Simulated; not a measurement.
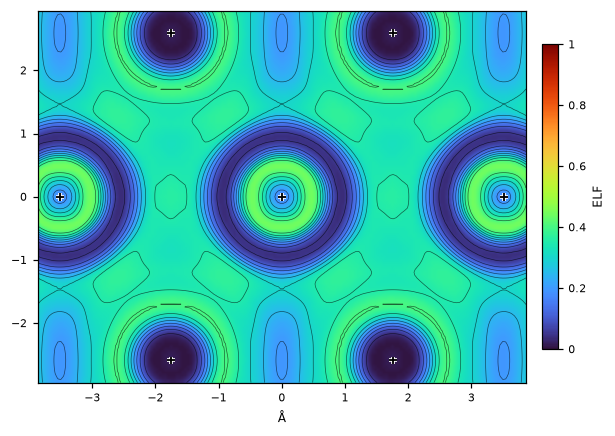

The ELF on a plane through atoms (crosses mark nuclei in the plane).

Level of theory: DFT PBEsol, scalar-relativistic, plane waves, PAW.

Candidates:
A. Y₂In, a = 5.33 Å, b = 5.33 Å, c = 6.65 Å, α = 90.00°, β = 90.00°, γ = 120.00°. Space group P6₃/mmc.
B. MgTl, a = 3.51 Å, b = 3.51 Å, c = 3.81 Å, α = 90.00°, β = 90.00°, γ = 90.00°. Space group P4/mmm; changed on purpose from its base cell (biaxial strain in the a-b plane, c and atoms relaxed: -3.0 %); computed without spin polarisation.
C. Ta₇CrO₂₀ (cell with a defect), a = 7.68 Å, b = 7.72 Å, c = 7.80 Å, α = 119.66°, β = 104.18°, γ = 90.00°. Spin-polarised.

Q: Which candidate gave the map?

A: Candidate B: MgTl on the (011) plane of the conventional cell, which holds Mg and Tl. Mg–Tl (3.13 Å): the ELF is about 0.35 at the midpoint. Tl–Tl (3.51 Å): the ELF is about 0.20 at the midpoint: no shared electron pair shows on this line.

Time and hardware: 3 timed runs behind this (inputs of 2 to 28 atoms) took 27 s to 3.2 min of wall time each, on 1 to 4 threads of Arm Neoverse V1 or Intel Xeon 6975P-C (Granite Rapids). The hosts were shared, so the times are rough. The program was a development build.
